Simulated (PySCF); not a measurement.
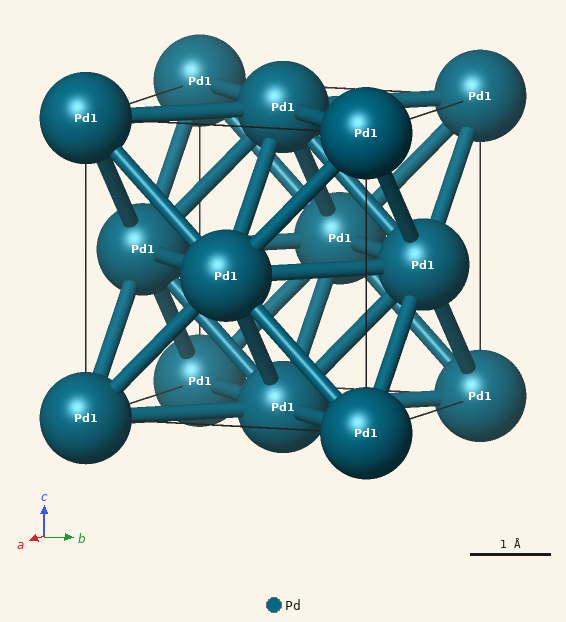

Figure 1. The structure (ball-and-stick view of the cell 4 times as large as that of the calculation, set on its symmetry axes, seen slightly off an axis; atoms are numbered from 1 in the order of the input). An atom can appear more than once, as a periodic image.

## Pd: a changed input and its effect

System: Pd (Fm-3m, 1 atom in the cell).
Method of run A: Kohn-Sham DFT of a periodic cell in Gaussian orbitals, LDA, DZVP-MOLOPT-SR/GTH-PBE, no spin polarisation (PySCF 2.14.0).

The structure derives from an entry of the Crystallography Open Database. Its volume is 0.94 times that of the source entry. Text and figures count atoms from 1; the logs count them from 0 in places.

**Input file, run A**
```python
import json
import numpy as np
from pyscf.pbc import gto, scf, dft, df

cell = gto.Cell()
cell.a = '''
  0.0000000000    1.9067643606    1.9067643606
  1.9067643606    0.0000000000    1.9067643606
  1.9067643606    1.9067643606    0.0000000000'''
cell.atom = '''
Pd   0.0000000000    0.0000000000    0.0000000000'''
cell.unit = 'A'
cell.basis = 'DZVP-MOLOPT-SR-GTH-q18'
cell.pseudo = 'GTH-PBE-q18'
cell.ke_cutoff = 102  # hartree
cell.exp_to_discard = 0.02
cell.precision = 1e-08
cell.space_group_symmetry = True
cell.symmorphic = False
cell.max_memory = 5880  # MB
cell.verbose = 4
cell.build()

res = {}
kpts = cell.make_kpts([4, 4, 4], space_group_symmetry=True, time_reversal_symmetry=True)
cell.space_group_symmetry = False  # the mesh holds the operations; no search on the supercells of the integral code
mf = dft.KRKS(cell, kpts, xc='LDA_X,LDA_C_PW')
mf = mf.multigrid_numint()
mf = mf.smearing(sigma=0.00183747, method='fermi')  # hartree
mf.conv_tol = 1e-07
mf.max_cycle = 60

mf.kernel()
res.update(converged=bool(mf.converged), e_tot=mf.e_tot, nelec=cell.nelectron, nao=cell.nao, mesh=list(map(int, cell.mesh)), a=cell.lattice_vectors().tolist(), coords=cell.atom_coords().tolist(),
           mo_energy=[np.real(x).tolist() for x in mf.mo_energy], mo_occ=[np.real(x).tolist() for x in mf.mo_occ])
res.update(e_free=mf.e_free, e_zero=mf.e_zero)
res.update(kpts=kpts.kpts_scaled_ibz.tolist(), weights=kpts.weights_ibz.tolist())
res['parts'] = {k: float(np.real(v)) for k, v in mf.scf_summary.items() if np.isscalar(v)}
json.dump(res, open('results.json', 'w'))
if not mf.converged:
    raise SystemExit('SCF not converged')

print('levels (eV)')
for i, kp in enumerate(res['kpts'][:40]):
    print('k %7.4f %7.4f %7.4f  ' % tuple(kp), ' '.join('%.3f' % (x * 27.211386) for x in res['mo_energy'][i][:14]))

mf = mf.to_khf()  # unfold to the whole mesh
kpts = mf.kpts
# Mulliken populations
dm, s = np.asarray(mf.make_rdm1()), np.asarray(mf.get_ovlp())
sites = cell.aoslice_by_atom()[:, 2:]
tot = np.einsum('kij,kji->i', dm, s).real / len(kpts)
res['mulliken'] = [cell.atom_charge(i) - tot[a0:a1].sum() for i, (a0, a1) in enumerate(sites)]
print('Mulliken charges', np.round(res['mulliken'], 5))
res['done'] = True
json.dump(res, open('results.json', 'w'))
```

Command:
```bash
OMP_NUM_THREADS=4 python -u run.py > log
```

Hardware: 4 threads of AMD EPYC (Zen 3), 192 GiB of memory available, shared host.

**Output, shortened to warnings, some set-up lines, iterations and results (run A)**
```
k-points in IBZ                         weights
[...]
cycle= 1 E= -126.92943026748  delta_E= 0.28  |g|= 1.39  |ddm|=    7
cycle= 2 E= -126.743465962523  delta_E= 0.186  |g|= 1.95  |ddm|= 10.2
cycle= 3 E= -127.081508889213  delta_E= -0.338  |g|= 0.0174  |ddm|= 6.42
cycle= 4 E= -127.081550325653  delta_E= -4.14e-05  |g|= 0.00707  |ddm|= 0.0634
cycle= 5 E= -127.081554094313  delta_E= -3.77e-06  |g|= 0.000521  |ddm|= 0.02
cycle= 6 E= -127.081554012606  delta_E= 8.17e-08  |g|= 4.12e-07  |ddm|= 0.00159
    sigma = 0.00183747  Optimized mu = 0.804109988196  entropy = 0.400250342747
nelec by numeric integration = 18.000000000000004
    Total E(T) = -127.081554016045  Free energy = -127.082289464042  E0 = -127.081921740044
Extra cycle  E= -127.081554016045  delta_E= -3.44e-09  |g|= 1.97e-07  |ddm|= 4.78e-06
converged SCF energy = -127.081554016045
levels (eV)
k  0.0000  0.0000  0.0000   -67.034 -28.353 -28.353 -28.353 13.883 18.450 18.450 18.450 20.330 20.330 50.943 50.943 50.943 58.435
k  0.5000  0.5000  0.0000   -66.948 -28.850 -28.549 -28.549 15.610 15.903 21.682 22.035 22.035 24.757 33.243 36.040 36.040 45.650
k  0.5000  0.5000  0.5000   -66.969 -28.879 -28.428 -28.428 15.698 18.414 18.414 21.687 21.687 22.289 29.470 45.759 45.759 53.961
k  0.7500  0.5000  0.2500   -66.948 -28.700 -28.700 -28.553 16.781 17.817 17.817 20.195 22.037 30.935 30.935 33.231 34.021 54.896
k  0.7500  0.7500  0.0000   -66.991 -28.608 -28.451 -28.451 16.105 17.047 19.554 19.897 19.897 20.972 41.679 41.679 43.663 44.688
k  0.7500  0.7500  0.2500   -66.959 -28.790 -28.565 -28.488 16.448 17.318 18.945 19.864 21.789 25.461 31.603 37.717 40.084 49.232
k  0.7500  0.7500  0.5000   -66.969 -28.731 -28.576 -28.428 17.245 17.738 18.176 19.562 20.223 24.106 35.352 35.510 45.974 50.507
k  0.7500  0.7500  0.7500   -67.002 -28.619 -28.390 -28.390 15.550 18.360 18.789 18.789 20.482 20.482 37.729 48.582 48.582 55.468
Mulliken charges [0.]
```

The input of run B differs as follows (lines with − go, lines with + come):
```diff
-  0.0000000000    1.9067643606    1.9067643606
-  1.9067643606    0.0000000000    1.9067643606
-  1.9067643606    1.9067643606    0.0000000000'''
+  0.0000000000    1.9846763588    1.9846763588
+  1.9846763588    0.0000000000    1.9846763588
+  1.9846763588    1.9846763588    0.0000000000'''
```

Predict how the results change.

With the same functional and potentials, run B lies 58.2 meV per atom higher. The volume per atom goes from 13.87 to 15.64 Å³. The SCF takes 7 iterations against 6.

**Output, shortened to warnings, some set-up lines, iterations and results (run B)**
```
k-points in IBZ                         weights
[...]
cycle= 1 E= -126.873129632754  delta_E= 0.256  |g|= 1.55  |ddm|= 6.69
cycle= 2 E= -126.483449981731  delta_E= 0.39  |g|= 2.41  |ddm|= 11.6
cycle= 3 E= -127.079179854536  delta_E= -0.596  |g|= 0.0207  |ddm|= 8.09
cycle= 4 E= -127.079229947762  delta_E= -5.01e-05  |g|= 0.0132  |ddm|= 0.0831
cycle= 5 E= -127.079244583611  delta_E= -1.46e-05  |g|= 0.00132  |ddm|= 0.033
cycle= 6 E= -127.079244352271  delta_E= 2.31e-07  |g|= 3.58e-06  |ddm|= 0.00367
cycle= 7 E= -127.079244373736  delta_E= -2.15e-08  |g|= 7.84e-08  |ddm|= 3.53e-05
    sigma = 0.00183747  Optimized mu = 0.680787023687  entropy = 0.492983554229
nelec by numeric integration = 18.000000000000007
    Total E(T) = -127.079244373617  Free energy = -127.080150216109  E0 = -127.079697294863
Extra cycle  E= -127.079244373617  delta_E= 1.19e-10  |g|= 1.18e-07  |ddm|= 5.91e-07
converged SCF energy = -127.079244373617
levels (eV)
k  0.0000  0.0000  0.0000   -69.993 -31.395 -31.395 -31.395 11.480 15.704 15.704 15.704 17.252 17.252 46.488 46.488 46.488 51.526
k  0.5000  0.5000  0.0000   -69.944 -31.715 -31.522 -31.522 13.354 13.594 18.356 18.638 18.638 21.494 28.650 32.003 32.003 40.249
k  0.5000  0.5000  0.5000   -69.957 -31.733 -31.444 -31.444 13.358 15.686 15.686 18.359 18.359 19.286 25.169 41.106 41.106 47.665
k  0.7500  0.5000  0.2500   -69.944 -31.619 -31.619 -31.525 14.352 15.187 15.187 17.170 18.639 26.924 26.924 28.728 29.716 50.074
k  0.7500  0.7500  0.0000   -69.969 -31.558 -31.459 -31.459 13.603 14.557 16.641 16.906 16.906 17.780 36.868 36.868 38.796 40.052
k  0.7500  0.7500  0.2500   -69.950 -31.676 -31.532 -31.483 14.036 14.790 16.127 16.888 18.441 21.823 27.429 33.176 35.500 43.415
k  0.7500  0.7500  0.5000   -69.957 -31.638 -31.539 -31.444 14.658 15.123 15.512 16.645 17.174 20.505 30.844 31.136 40.615 45.731
k  0.7500  0.7500  0.7500   -69.975 -31.565 -31.420 -31.420 13.087 15.638 15.991 15.991 17.387 17.387 33.130 43.065 43.065 50.305
Mulliken charges [0.]
```

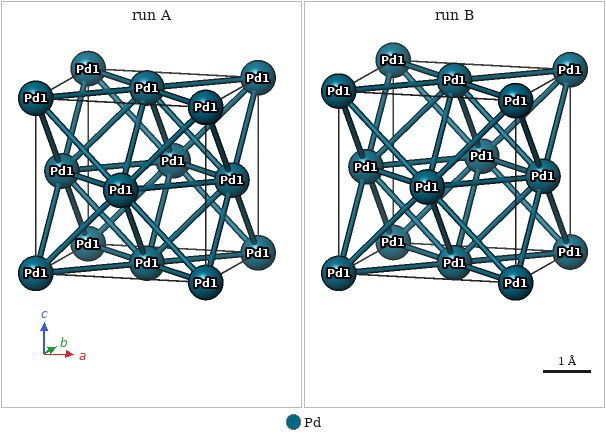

Figure 2. The two input geometries at one scale (ball-and-stick view of the cell 4 times as large as that of the calculation, set on its symmetry axes, seen slightly off an axis). No atom moves by more than 0.005 Å relative to the cell. Cell: a = b = c 3.814 → 3.969 Å (+4.1 %). Volume +12.8 %. Among the contacts that change: Pd1–Pd1 2.697 → 2.807 Å.

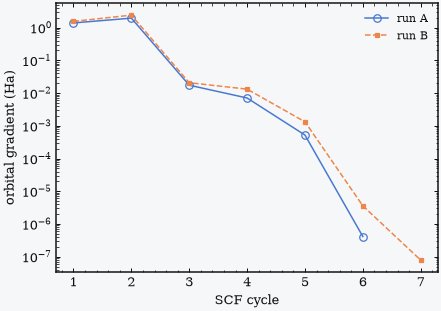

Figure 3. Convergence of the two runs: orbital gradient against the SCF cycle. Run A takes 6 cycles in all, and run B takes 7.

**The two runs side by side**

```tsv
quantity	run A	run B
outcome	converged	converged
free energy per atom (eV)	−3458.0853	−3458.0271
energy per atom, smearing taken to zero (eV)	−3458.0753	−3458.0147
gap on the mesh (eV)	0.00	0.00
volume per atom (Å³)	13.87	15.64
SCF iterations	6	7
irreducible k-points	8	8
basis functions	25	25
wall time (shared host)	15 s	16 s
```

For both runs: Points of doubt noted for this run: coarse mesh. The k-point mesh is coarse for a cell of this size, so the results may not be converged.
